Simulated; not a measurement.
Run report: Al18As18H (charge +1), geometry relaxation (part 3 of 3)

Continued. System: Al18As18H (defect cell, 37 atoms in the cell, total charge +1). Method: DFT PBE, scalar-relativistic, plane waves, PAW, no spin polarisation; cutoff 420 eV, 2×2×2 k-mesh, Gaussian smearing of 0.01 eV. The structure derives from a Materials Project entry. It belongs to a series of runs on one base structure; here: H interstitial, charge +1, atoms relaxed at the host's cell.

**Trajectory as extended XYZ (Å, eV, eV/Å), 6 of the 19 frames kept, from step=1 to step=19**
```
37
Lattice="0.0000 -7.0003 6.6412 6.0625 3.5002 6.6412 -6.0625 3.5002 6.6412" Properties=species:S:1:pos:R:3:forces:R:3 step=1 energy=-97122.76424
Al   -2.0015   -1.1577    6.6384    0.0034   0.0016   0.0714
Al   -4.0223    2.3500    6.6029   -0.0532   0.1077  -0.2239
Al    2.0320   -1.1578    6.6196    0.0896   0.0156   0.0427
Al    0.0236   -4.6666    6.6093    0.0603  -0.1301  -0.2413
Al    0.0151    2.3372    6.6167    0.0556   0.0783   0.0473
Al    0.0123    2.3515   13.2866    0.0001   0.0398  -0.0316
Al   -1.9987   -1.1540   13.2645    0.0334   0.0150   0.0284
Al    4.0598    2.3444    6.5290    0.2556   0.1410  -0.2381
Al    2.0398   -1.1628   13.2855    0.0297  -0.0060  -0.0111
Al    0.0156   -2.3271    9.9466   -0.0762   0.0461   0.1276
Al   -2.0009    1.1753    9.9473    0.0596  -0.1471   0.1632
Al    4.0831   -2.3024    9.9253   -0.0477  -0.0802   0.0281
Al    2.0262    1.1630    3.2554    0.2882   0.1339   0.0872
Al    1.9763    1.1408    9.9755   -0.1109  -0.0828   0.2020
Al   -4.0360   -2.3198    9.9309    0.0336   0.0005   0.1243
Al    0.0419    4.6901    9.9245   -0.0764   0.0108   0.0261
Al   -0.0127   -2.1765    3.3157    0.6846  -0.5251   0.0907
Al   -1.8938    1.1256    3.3197   -0.3184   0.5290   0.0233
As   -2.0032   -1.1572    9.1225    0.0273   0.0115  -0.0569
As   -3.9600    2.3530    9.0543   -0.3488  -0.0782   0.2569
As    2.0364   -1.1682    9.1076    0.0879   0.1147  -0.0801
As    0.0499   -4.6361    9.0606   -0.1077  -0.0159   0.2340
As    0.0091    2.3499    9.1054    0.1645   0.0403  -0.1035
As    0.0245    2.4157   15.7714   -0.0034   0.0476  -0.0349
As   -1.9876   -1.1437   15.7506    0.0031   0.0039  -0.0114
As    3.9949    2.3323    9.0411   -0.1405   0.0543   0.0810
As    2.0894   -1.1697   15.7700    0.0656   0.0054  -0.0238
As    0.0212   -2.3265   12.4341   -0.0136  -0.0460  -0.0423
As   -2.0028    1.1817   12.4350   -0.0419   0.0120  -0.0437
As    4.0582   -2.3095   12.4117   -0.0244   0.0042   0.0179
As    2.0243    1.1665    5.7655   -0.0961  -0.0524   0.0412
As    2.0318    1.1742   12.4541   -0.0122  -0.0129   0.0083
As   -4.0170   -2.3202   12.4189   -0.0429  -0.0146  -0.0310
As    0.0297    4.6717   12.4111   -0.0176  -0.0272   0.0092
As    0.0101   -2.3298    5.8047   -0.0741   0.1437  -0.0888
As   -2.0066    1.1676    5.7944    0.0921  -0.1083  -0.0351
H    -0.4917   -0.3521    3.7349   -0.4283  -0.2301  -0.4141
37
Lattice="0.0000 -7.0003 6.6412 6.0625 3.5002 6.6412 -6.0625 3.5002 6.6412" Properties=species:S:1:pos:R:3:forces:R:3 step=5 energy=-97123.87798
Al   -1.9744   -1.1369    6.6375    0.0297   0.0258  -0.0183
Al   -3.9855    2.3692    6.6312    0.0642  -0.0139   0.0624
Al    2.0672   -1.1372    6.6320    0.0033   0.0388  -0.0255
Al    0.0550   -4.6385    6.6349    0.0208   0.0611   0.0669
Al    0.0478    2.3594    6.6306    0.0313  -0.0191  -0.0284
Al    0.0089    2.3459   13.2563   -0.0254   0.0039   0.0159
Al   -1.9881   -1.1468   13.2690    0.0043   0.0016   0.0018
Al    4.1779    2.4064    6.4604   -0.0903  -0.0573   0.1338
Al    2.0343   -1.1638   13.2609   -0.0114  -0.0257   0.0222
Al    0.0348   -2.3069    9.9564    0.0111  -0.0401  -0.0496
Al   -1.9725    1.1866    9.9553   -0.0274   0.0299  -0.0505
Al    4.0533   -2.3267    9.9479   -0.0047   0.0266   0.0210
Al    2.0704    1.1994    3.3420   -0.0971  -0.0483   0.0571
Al    1.9591    1.1241   10.0849    0.0940   0.0402  -0.1042
Al   -3.9949   -2.2946    9.9580    0.0012  -0.0083  -0.0178
Al    0.0154    4.6795    9.9437    0.0255  -0.0102   0.0134
Al    0.1329   -2.4394    3.3176    0.0206   0.0819   0.0273
Al   -2.0600    1.3251    3.3087    0.0445  -0.0963  -0.0236
As   -1.9758   -1.1383    9.1155   -0.0170  -0.0060   0.0158
As   -4.0012    2.3637    9.1279   -0.0280  -0.0307  -0.0702
As    2.0579   -1.1357    9.1165   -0.0727  -0.1078   0.0402
As    0.0363   -4.6500    9.1301   -0.0310  -0.0183  -0.0659
As    0.0566    2.3528    9.1158   -0.1290  -0.0090   0.0360
As    0.0151    2.2872   15.7288    0.0228   0.1126   0.0462
As   -1.9913   -1.1489   15.7541   -0.0539  -0.0300   0.0291
As    3.9373    2.3179    9.0046    0.1528   0.2113   0.2038
As    1.9835   -1.1093   15.7317    0.0889  -0.0037   0.0507
As    0.0217   -2.3198   12.4350    0.0219   0.0285   0.0133
As   -1.9984    1.1800   12.4337    0.0336   0.0071   0.0145
As    4.0884   -2.2528   12.4249    0.0039  -0.0106  -0.0376
As    2.0958    1.2103    5.8494    0.0004   0.0028  -0.1388
As    2.0538    1.1853   12.5195    0.0295   0.0149  -0.0811
As   -4.0034   -2.3085   12.4392    0.0019   0.0026  -0.0252
As    0.0992    4.6670   12.4206   -0.0124   0.0078  -0.0230
As    0.0440   -2.3047    5.7930   -0.0408   0.0041  -0.0118
As   -1.9735    1.1923    5.7871   -0.0101  -0.0429  -0.0049
H    -0.9573   -0.6405    3.2868   -0.0548  -0.1234  -0.0948
37
Lattice="0.0000 -7.0003 6.6412 6.0625 3.5002 6.6412 -6.0625 3.5002 6.6412" Properties=species:S:1:pos:R:3:forces:R:3 step=8 energy=-97123.96796
Al   -1.9791   -1.1316    6.6320   -0.0338   0.0011  -0.0051
Al   -3.9725    2.3719    6.6210   -0.0191  -0.0158  -0.0367
Al    2.0785   -1.1261    6.6319    0.0034  -0.0039   0.0201
Al    0.0573   -4.6308    6.6357   -0.0161  -0.0310  -0.0145
Al    0.0533    2.3679    6.6225   -0.0231   0.0029   0.0099
Al    0.0222    2.3592   13.2554    0.0289   0.0069  -0.0262
Al   -1.9846   -1.1393   13.2804    0.0049  -0.0016   0.0077
Al    4.1537    2.3975    6.5072    0.0065  -0.0512  -0.0139
Al    2.0419   -1.1508   13.2661    0.0096   0.0232  -0.0033
Al    0.0152   -2.3245    9.9536    0.0076   0.0045   0.0163
Al   -1.9794    1.1857    9.9531    0.0257  -0.0140   0.0219
Al    4.0449   -2.3269    9.9581   -0.0208  -0.0127   0.0078
Al    2.0334    1.1869    3.3358    0.0159   0.0231  -0.0089
Al    1.9693    1.1242   10.0373    0.0210  -0.0649  -0.0190
Al   -4.0059   -2.2843    9.9568    0.0016  -0.0190   0.0031
Al    0.0104    4.6898    9.9502   -0.0104   0.0121  -0.0118
Al    0.1831   -2.4428    3.3516    0.1969  -0.0775   0.1083
Al   -2.0676    1.3265    3.3143   -0.0150  -0.0951  -0.0281
As   -1.9869   -1.1386    9.1121    0.0016   0.0047  -0.0045
As   -3.9954    2.3607    9.1072    0.0039   0.0130   0.0208
As    2.0354   -1.1643    9.1184    0.0261   0.0442  -0.0097
As    0.0138   -4.6582    9.1164    0.0223   0.0154   0.0252
As    0.0364    2.3607    9.1124    0.0598   0.0093  -0.0133
As    0.0042    2.3127   15.7365   -0.0690   0.0318  -0.0305
As   -2.0179   -1.1571   15.7690    0.0323   0.0159  -0.0227
As    3.9117    2.4195    9.0371   -0.1673   0.2742   0.0097
As    1.9867   -1.0975   15.7428   -0.0494   0.0536  -0.0067
As    0.0286   -2.3059   12.4372   -0.0137  -0.0122  -0.0064
As   -1.9843    1.1887   12.4370   -0.0178  -0.0037  -0.0057
As    4.0898   -2.2621   12.4339    0.0024   0.0108  -0.0088
As    2.0874    1.2113    5.8238   -0.0022  -0.0028   0.0235
As    2.0609    1.1928   12.4784   -0.0085  -0.0086   0.0444
As   -3.9979   -2.2991   12.4373    0.0007   0.0046   0.0079
As    0.0884    4.6850   12.4287    0.0013  -0.0059   0.0235
As    0.0475   -2.2943    5.8105    0.0125  -0.0166  -0.0167
As   -1.9652    1.1906    5.7860    0.0015   0.0303   0.0093
H    -0.8468   -0.8446    3.2539   -0.0200  -0.1453  -0.0669
37
Lattice="0.0000 -7.0003 6.6412 6.0625 3.5002 6.6412 -6.0625 3.5002 6.6412" Properties=species:S:1:pos:R:3:forces:R:3 step=12 energy=-97124.13056
Al   -1.9911   -1.1177    6.6275   -0.0030   0.0028   0.0258
Al   -3.9998    2.3712    6.6215   -0.0260   0.0065   0.0120
Al    2.0881   -1.1235    6.6498    0.0131   0.0155  -0.0020
Al    0.0467   -4.6532    6.6583   -0.0063  -0.0189  -0.0073
Al    0.0290    2.3872    6.6355    0.0115  -0.0041   0.0069
Al    0.0389    2.3779   13.2548   -0.0063   0.0191   0.0147
Al   -1.9816   -1.1279   13.2892   -0.0024   0.0005  -0.0010
Al    4.0465    2.3966    6.5076   -0.0062   0.0028   0.0304
Al    2.0393   -1.1260   13.2804    0.0056  -0.0052   0.0051
Al    0.0314   -2.3027    9.9607    0.0023   0.0046  -0.0023
Al   -1.9343    1.1983    9.9621   -0.0011   0.0067  -0.0027
Al    4.0560   -2.3031    9.9739    0.0093   0.0080   0.0024
Al    2.0388    1.2080    3.3303    0.0032   0.0018   0.0168
Al    1.9769    1.1400   10.0098    0.0161   0.0427  -0.0316
Al   -3.9986   -2.2814    9.9640   -0.0045  -0.0041  -0.0028
Al    0.0083    4.7242    9.9782    0.0089  -0.0114   0.0085
Al    0.4036   -2.5148    3.4748    0.0716  -0.0454   0.0004
Al   -2.0387    1.3494    3.3489   -0.0232  -0.0298  -0.0327
As   -1.9775   -1.1268    9.1148    0.0064  -0.0005  -0.0070
As   -3.9394    2.3855    9.1113   -0.0142  -0.0024  -0.0056
As    2.0551   -1.1456    9.1246   -0.0067  -0.0025   0.0047
As    0.0265   -4.6360    9.1313    0.0137   0.0081  -0.0014
As    0.0506    2.3987    9.1221   -0.0190  -0.0097   0.0098
As    0.0195    2.3267   15.7419   -0.0003   0.0076   0.0022
As   -2.0090   -1.1282   15.7744    0.0029   0.0023   0.0034
As    3.7522    2.5784    8.9994    0.1143  -0.0512   0.0567
As    1.9985   -1.0857   15.7625   -0.0024   0.0068   0.0004
As    0.0297   -2.2898   12.4438   -0.0010  -0.0013  -0.0017
As   -1.9731    1.2000   12.4473   -0.0048  -0.0061  -0.0030
As    4.0732   -2.2555   12.4394   -0.0123   0.0055  -0.0227
As    2.0258    1.1937    5.7992   -0.0056   0.0072  -0.0218
As    2.0624    1.2051   12.4642   -0.0083  -0.0026  -0.0016
As   -3.9967   -2.2932   12.4501   -0.0004   0.0020   0.0037
As    0.0319    4.7149   12.4668   -0.0049   0.0006  -0.0109
As    0.0562   -2.3056    5.8705   -0.0017   0.0013   0.0051
As   -1.9826    1.2081    5.8088    0.0027   0.0071   0.0081
H    -0.8921   -1.3944    2.8417   -0.1210   0.0348  -0.0597
37
Lattice="0.0000 -7.0003 6.6412 6.0625 3.5002 6.6412 -6.0625 3.5002 6.6412" Properties=species:S:1:pos:R:3:forces:R:3 step=15 energy=-97124.13011 accepted=F
Al   -2.0019   -1.1087    6.6403   -0.0192   0.0111  -0.0590
Al   -4.0175    2.3767    6.6247    0.0413  -0.0228  -0.0314
Al    2.0903   -1.1058    6.6557   -0.0359  -0.0429   0.0064
Al    0.0351   -4.6583    6.6570    0.0190   0.0486   0.0094
Al    0.0227    2.3912    6.6415   -0.0347   0.0095  -0.0266
Al    0.0307    2.3925   13.2627    0.0374  -0.0195  -0.0304
Al   -1.9861   -1.1234   13.2919    0.0059  -0.0039   0.0062
Al    4.0301    2.4095    6.5196   -0.0043   0.0019  -0.0429
Al    2.0335   -1.1169   13.2828   -0.0166   0.0125  -0.0256
Al    0.0327   -2.2965    9.9623   -0.0006  -0.0063   0.0106
Al   -1.9408    1.2025    9.9677   -0.0047   0.0002   0.0032
Al    4.0584   -2.2913    9.9693   -0.0233  -0.0028   0.0076
Al    2.0433    1.2200    3.3332   -0.0162   0.0197  -0.0068
Al    1.9816    1.1654    9.9979   -0.0311  -0.0821   0.0572
Al   -3.9942   -2.2949    9.9664    0.0074   0.0118   0.0121
Al    0.0124    4.7241    9.9811   -0.0214   0.0155  -0.0141
Al    0.4628   -2.5379    3.5074   -0.0401   0.0289   0.0610
Al   -2.0256    1.3214    3.3409    0.0547   0.0781   0.0734
As   -1.9795   -1.1239    9.1223   -0.0043  -0.0015   0.0143
As   -3.9407    2.3986    9.1121    0.0352  -0.0154   0.0097
As    2.0529   -1.1319    9.1303    0.0215   0.0208  -0.0083
As    0.0293   -4.6299    9.1311   -0.0006  -0.0111  -0.0001
As    0.0370    2.4011    9.1258    0.0505   0.0139  -0.0040
As    0.0294    2.3280   15.7480    0.0295  -0.0430   0.0008
As   -2.0028   -1.1194   15.7771    0.0056  -0.0031  -0.0042
As    3.7901    2.5549    9.0102    0.0263  -0.0093  -0.0644
As    2.0094   -1.0971   15.7647    0.0145  -0.0655  -0.0097
As    0.0251   -2.2857   12.4463    0.0026   0.0017   0.0003
As   -1.9779    1.2056   12.4530   -0.0081   0.0117   0.0031
As    4.0598   -2.2480   12.4320    0.0119  -0.0030   0.0235
As    2.0171    1.2060    5.7965    0.0099  -0.0116   0.0116
As    2.0521    1.2151   12.4606    0.0045   0.0185   0.0103
As   -4.0014   -2.2890   12.4532   -0.0135  -0.0004  -0.0031
As    0.0157    4.7251   12.4664   -0.0158   0.0113   0.0233
As    0.0521   -2.2979    5.8887    0.0351  -0.0177  -0.0173
As   -1.9921    1.2161    5.8096   -0.0104  -0.0050   0.0135
H    -0.8724   -1.5444    2.7110   -0.1124   0.0516  -0.0096
37
Lattice="0.0000 -7.0003 6.6412 6.0625 3.5002 6.6412 -6.0625 3.5002 6.6412" Properties=species:S:1:pos:R:3:forces:R:3 step=19 energy=-97124.13696
Al   -1.9972   -1.1100    6.6327    0.0003  -0.0014  -0.0038
Al   -4.0127    2.3756    6.6224    0.0029  -0.0005   0.0001
Al    2.0898   -1.1113    6.6552   -0.0014  -0.0010  -0.0008
Al    0.0441   -4.6515    6.6573   -0.0004   0.0025  -0.0002
Al    0.0233    2.3950    6.6396   -0.0016   0.0001   0.0008
Al    0.0370    2.3913   13.2611    0.0011  -0.0019  -0.0012
Al   -1.9823   -1.1211   13.2922    0.0004  -0.0001   0.0006
Al    4.0274    2.4112    6.5101   -0.0001  -0.0001   0.0000
Al    2.0368   -1.1149   13.2809   -0.0001   0.0017  -0.0009
Al    0.0394   -2.2915    9.9620    0.0016  -0.0008   0.0005
Al   -1.9438    1.2031    9.9659    0.0007   0.0025  -0.0011
Al    4.0640   -2.2875    9.9720   -0.0010  -0.0007   0.0012
Al    2.0467    1.2208    3.3313   -0.0004  -0.0002   0.0006
Al    1.9667    1.1638   10.0001   -0.0013   0.0008   0.0007
Al   -3.9834   -2.3017    9.9663    0.0011  -0.0001   0.0006
Al    0.0118    4.7279    9.9825   -0.0005  -0.0015  -0.0005
Al    0.4522   -2.5304    3.4992   -0.0077   0.0093  -0.0026
Al   -2.0093    1.3318    3.3528    0.0040  -0.0006   0.0024
As   -1.9744   -1.1242    9.1186   -0.0013  -0.0001   0.0011
As   -3.9416    2.3983    9.1108    0.0001  -0.0014  -0.0002
As    2.0606   -1.1282    9.1285    0.0009   0.0019   0.0007
As    0.0386   -4.6243    9.1302   -0.0018   0.0002   0.0005
As    0.0316    2.4053    9.1250   -0.0016  -0.0001  -0.0003
As    0.0420    2.3208   15.7486    0.0001   0.0000  -0.0009
As   -2.0002   -1.1151   15.7772    0.0001  -0.0003  -0.0008
As    3.7590    2.5715    8.9998    0.0075  -0.0065  -0.0004
As    2.0186   -1.1080   15.7648    0.0013  -0.0018   0.0001
As    0.0287   -2.2825   12.4453   -0.0004   0.0007  -0.0003
As   -1.9751    1.2075   12.4521    0.0003   0.0006   0.0007
As    4.0671   -2.2435   12.4351    0.0017   0.0010   0.0002
As    2.0160    1.2020    5.7950    0.0007  -0.0016   0.0003
As    2.0560    1.2170   12.4600    0.0002  -0.0015   0.0001
As   -3.9967   -2.2895   12.4530   -0.0006  -0.0006  -0.0009
As    0.0159    4.7270   12.4701   -0.0006   0.0010   0.0006
As    0.0569   -2.2983    5.8817    0.0002  -0.0007   0.0012
As   -1.9885    1.2158    5.8150    0.0004   0.0012   0.0002
H    -0.9546   -1.5995    2.7468   -0.0047   0.0000   0.0018
```

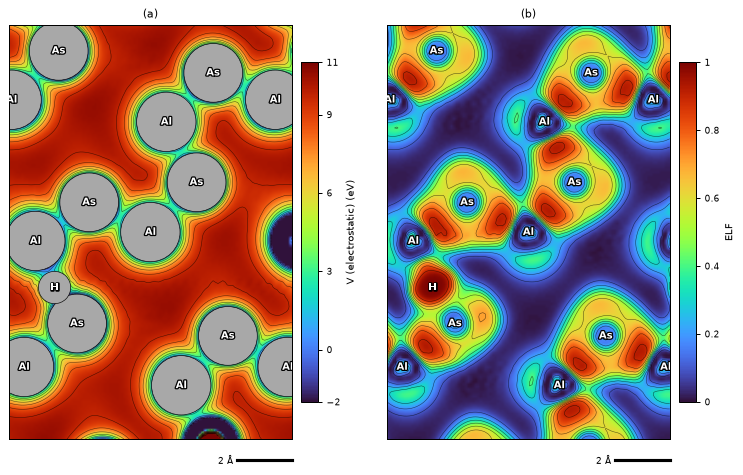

(a) electrostatic potential energy of an electron; (b) electron localisation function on the (11̄0) plane of the calculation cell. Grey discs, where drawn, cover atomic cores. Atoms in the plane: Al, As and H. As–H (1.56 Å): the ELF climbs to about 1 towards the hydrogen, as it does in any bond to H. Al–H (1.85 Å): the ELF climbs to about 1 towards the hydrogen. Al–As (2.43 Å): the ELF peaks at about 0.90 between the atoms, which marks localised, shared-pair bonding. Al–As (2.51 Å): the ELF peaks at about 0.95 between the atoms, as expected for localised, shared-pair bonding. Outside the cores the potential energy rises away from the atoms and is highest about 2.4 Å from the nearest atoms; outside the discs it spans about 12 eV, and its zero is arbitrary. The fields are those of the smooth PAW valence density.

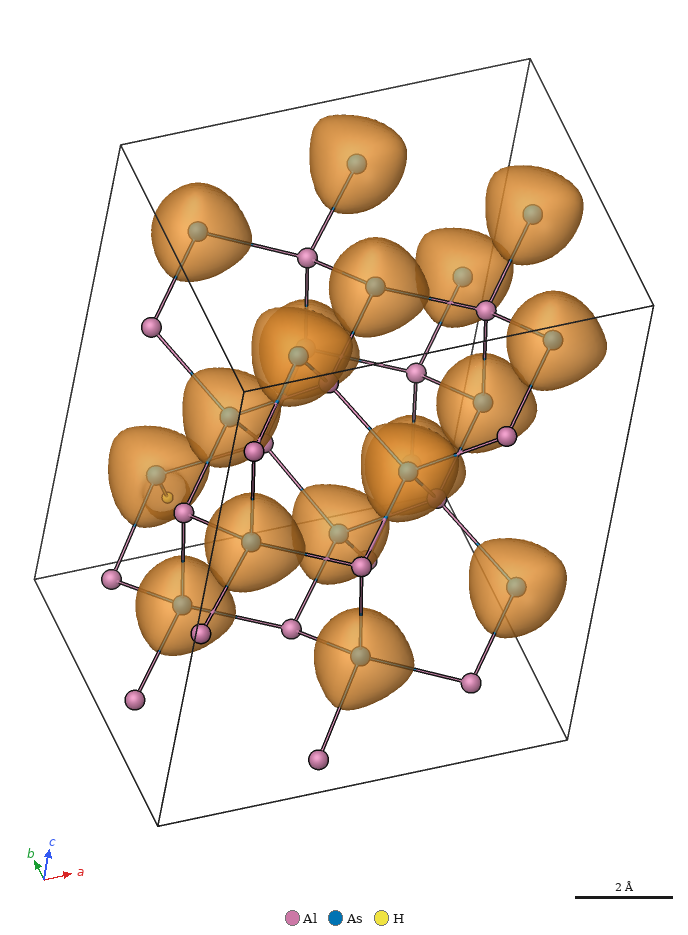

Isosurface of the valence charge density (pseudo) at 0.5 e/Å³ (orange), seen at an oblique angle. Sticks mark near contacts. The outline is the calculation cell. At this value the density breaks into separate islands; it holds about 70 % of the electrons treated as valence. It is pinched off along the Al–H (1.85 Å), Al–As (2.42 Å) and Al–As (2.46 Å) contacts. On the grid the lowest density along these lines, outside the cores, is 0.88 e/Å³ (As–H, 1.56 Å), 0.21 e/Å³ (Al–H, 1.85 Å), 0.38 e/Å³ (Al–As, 2.42 Å) and 0.36 e/Å³ (Al–As, 2.46 Å).

Cost: the PBE relaxation behind this (37 atoms in its input) took 8.6 min (wall time) on 4 threads of Arm Neoverse V2, with a peak memory of 3.1 GiB. Launch command: `dft run input.yaml --threads 4 --pin off --max-ram 10240MiB --backend cpu --events-out ev --progress --plain --runs-dir out`. The machine was shared with other jobs. The program was a development build.
